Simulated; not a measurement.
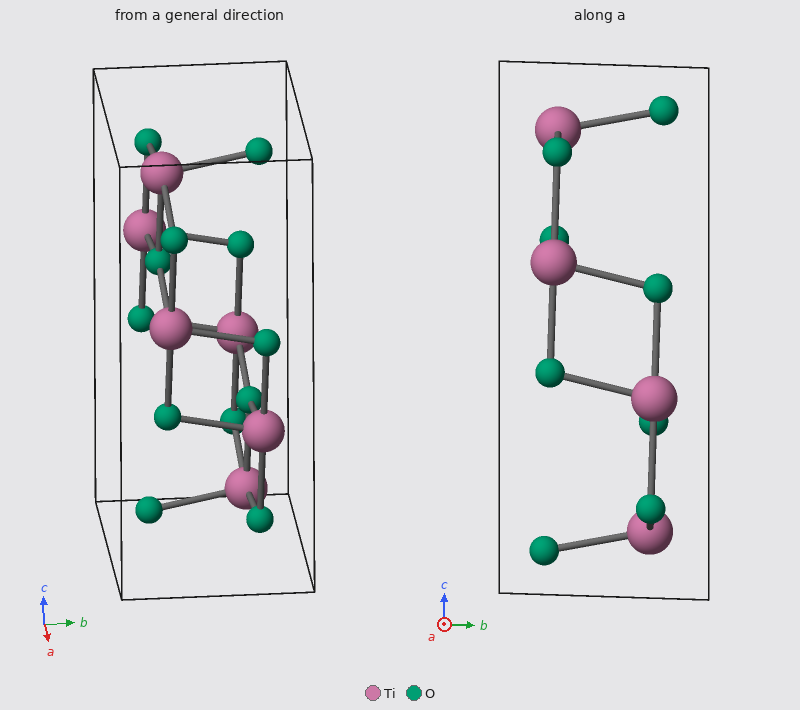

A ball-and-stick picture of a crystal structure, seen from a general direction and along the a axis. The frame is the conventional unit cell; atoms at its boundary are shown with their periodic copies.

The cell is given by a = 3.771 Å, b = 3.771 Å, c = 9.557 Å, α = 91.88°, β = 91.88°, γ = 90.00°.

Pairs joined by sticks: O–Ti up to 2.43 Å, Ti–Ti up to 2.94 Å (cut-off distances).

Q: Find the formula by counting the atoms in the cell.

A: TiO2. The cell holds 4 Ti, 8 O, counting shared atoms by their share.

Q: Space group?

A: P-1 (No. 2).

Q: How do the bonded atoms link up through the crystal?

A: The bonds build a three-dimensional framework.

Its origin is a structure as deposited in the Crystallography Open Database. The cell was then strained or its atoms displaced on purpose. It was the input of a calculation with the program.

At this level of theory the cell isn't at rest (force components up to 2.4 eV/Å), so its distances can differ from those at equilibrium, the more so the softer the solid.

Run time: a run of the PBEsol single point behind this (12 atoms in its input) took 19 s of wall time on 2 threads of Intel Xeon Platinum 8259CL (Skylake/Cascade Lake), with a peak memory of 0.76 GiB. The host was shared, and the program was a development build.
